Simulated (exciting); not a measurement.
# Energy of LiBr along an even scaling of the cell

System: LiBr (Fm-3m, 2 atoms in the cell).
Method: Kohn-Sham DFT of a periodic cell, PBE, all-electron LAPW+lo, shipped species files, no spin polarisation (exciting sodium).

The 7 runs differ only in the geometry, by an even scaling of the cell at fixed fractional positions. The structure derives from an entry of the Crystallography Open Database.

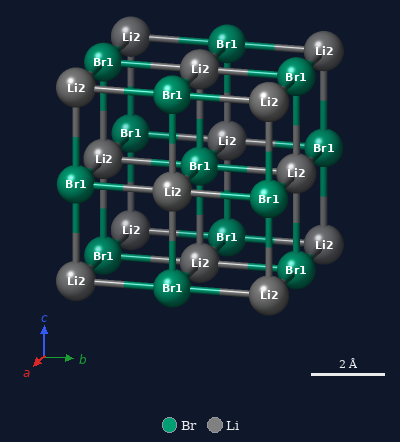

Figure 1. The structure of run 4 (ball-and-stick view of the cell 4 times as large as that of the calculation, set on its symmetry axes, seen slightly off an axis; atoms are numbered from 1 in the order of the input).

## Input of run 4
```
<input>
  <title>LiBr</title>
  <structure speciespath="./" tshift="false">
    <crystal scale="1">
      <basevect>0.000000000000 5.197975164702 5.197975164702</basevect>
      <basevect>5.197975164702 0.000000000000 5.197975164702</basevect>
      <basevect>5.197975164702 5.197975164702 0.000000000000</basevect>
    </crystal>
    <species speciesfile="Br.xml" rmt="2">
      <atom coord="0.500000000000 0.500000000000 0.500000000000"/>
    </species>
    <species speciesfile="Li.xml" rmt="1.7">
      <atom coord="0.000000000000 0.000000000000 0.000000000000"/>
    </species>
  </structure>
  <groundstate do="fromscratch" ngridk="8 8 8" rgkmax="7.6" gmaxvr="14" lmaxapw="10" lmaxmat="10" lmaxvr="8" xctype="GGA_PBE" stype="Fermi Dirac" swidth="0.00183747" nempty="10" ValenceRelativity="zora" epsengy="1e-05" epspot="1e-05" maxscl="60" tforce="true" outputlevel="normal"/>
</input>
```

Command:
```bash
OMP_NUM_THREADS=1 exciting_smp
```

Lattice vectors (Å) and fractional positions of run 4:
```
   0.000000    2.750650    2.750650
   2.750650    0.000000    2.750650
   2.750650    2.750650    0.000000
Br  0.500000  0.500000  0.500000
Li  0.000000  0.000000  0.000000
```

Run 6 has the same physical settings and fractional positions; its lattice vectors (Å) are:
```
   0.000000    2.786847    2.786847
   2.786847    0.000000    2.786847
   2.786847    2.786847    0.000000
```

## Results, with one run withheld

| run | volume per atom (Å³) | free energy per atom, from the lowest run given (meV) | gap on the mesh (eV) |
| --- | --- | --- | --- |
| 1 | 19.563 | 9.42 | 5.22 |
| 2 | 19.979 | 4.68 | 5.12 |
| 3 | 20.395 | 1.74 | 5.03 |
| 4 | 20.812 | 0.12 | 4.94 |
| 5 | 21.228 | 0.00 | 4.86 |
| 6 | 21.644 | ? | ? |
| 7 | 22.060 | 3.36 | 4.70 |

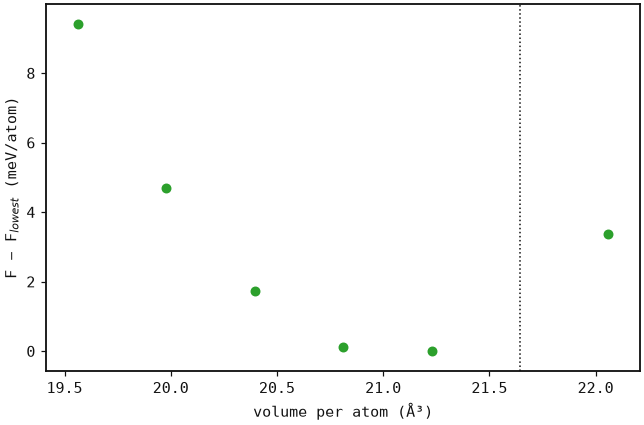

Figure 2. Free energy per atom of the runs given; the dotted line marks run 6.

Estimate the energy of run 6 from the others.

A cubic polynomial in V^(−2/3) (the Birch–Murnaghan form), fitted to the 6 runs given, misses them by at most 0.06 meV per atom. With x = V^(−2/3) − 0.13288 Å⁻², it reads F = 0.59145 + 774.41 x + 2.1646e+05 x² − 3.7466e+05 x³ (meV per atom). At run 6 it gives 1.10 meV per atom, and the run itself gives 1.31. The fit has its minimum at 21.067 Å³ per atom, where V d²F/dV² gives 25.4 GPa: the bulk modulus at this level, since symmetry fixes the shape and the positions. The gap on the mesh goes, without turning, from 5.22 eV in run 1 to 4.70 eV in run 7; run 6 has 4.78 eV. These are gaps of this functional on this mesh, which can miss the band edges; they aren't the measured gap.

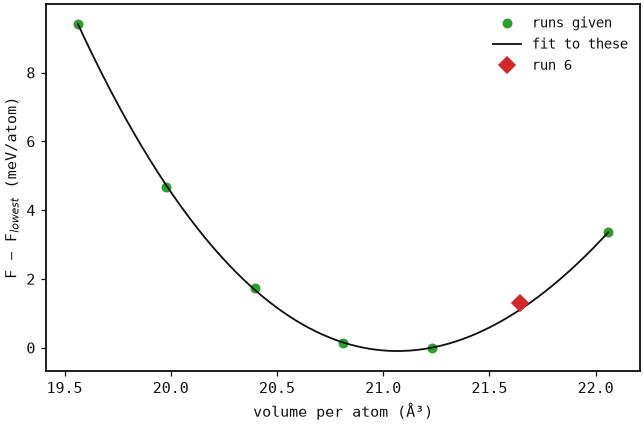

Figure 3. The fit and the withheld run.

## Some lines of the output (run 6)
```
[...]
 Estimated fundamental gap                  :         0.17553441
 Absolute change in total energy   (target) :  0.120718E-02  ( 0.100000E-04)
 Total energy                               :     -2614.29551913
 Fermi energy                               :         0.11927963
 Estimated fundamental gap                  :         0.17553433
 Absolute change in total energy   (target) :  0.303697E-03  ( 0.100000E-04)
 Total energy                               :     -2614.29550514
 Absolute change in total energy   (target) :  0.139930E-04  ( 0.100000E-04)
 Total energy                               :     -2614.29550609
 Absolute change in total energy   (target) :  0.949566E-06  ( 0.100000E-04)
 Total energy                               :     -2614.29550590
 Estimated fundamental gap                  :         0.17553434
 Absolute change in total energy   (target) :  0.187080E-06  ( 0.100000E-04)
 Total energy                               :     -2614.29550584
```

Wall time of the runs with 2 atoms in the input: PBE single point, 1.7 min; PBE equation of state (6 runs), 1.7 to 2.4 min each. They ran on one thread of Arm Neoverse V2. The times give a sense of scale, and aren't a controlled comparison. The hosts were shared with other jobs.
